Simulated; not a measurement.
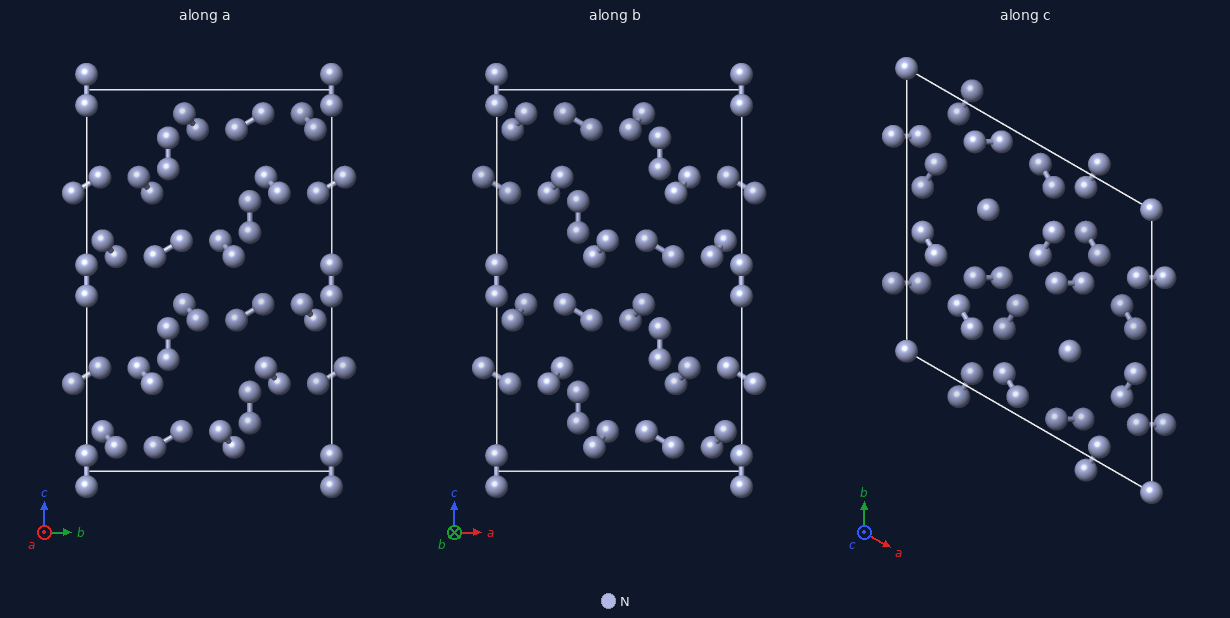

A ball-and-stick rendering, viewed along the a axis, along the b axis and along the c axis. Thin lines show the conventional unit cell, with boundary atoms drawn in all their periodic places. Finite groups of bonded atoms are drawn whole.

The composition is N.

> Describe the environment of the N atoms.

One N.

> How do the bonded atoms link up through the crystal?

The bonds build separate N2 groups.

Starting structure: a structure listed in the Materials Project. Relaxation method: unnamed code, DFT r2SCAN, scalar-relativistic, plane waves, PAW.

Run time: the r2SCAN cell relaxation behind this (16 atoms in its input) needed 2.2 min of wall time on one thread (processor not recorded). The program was a development build.
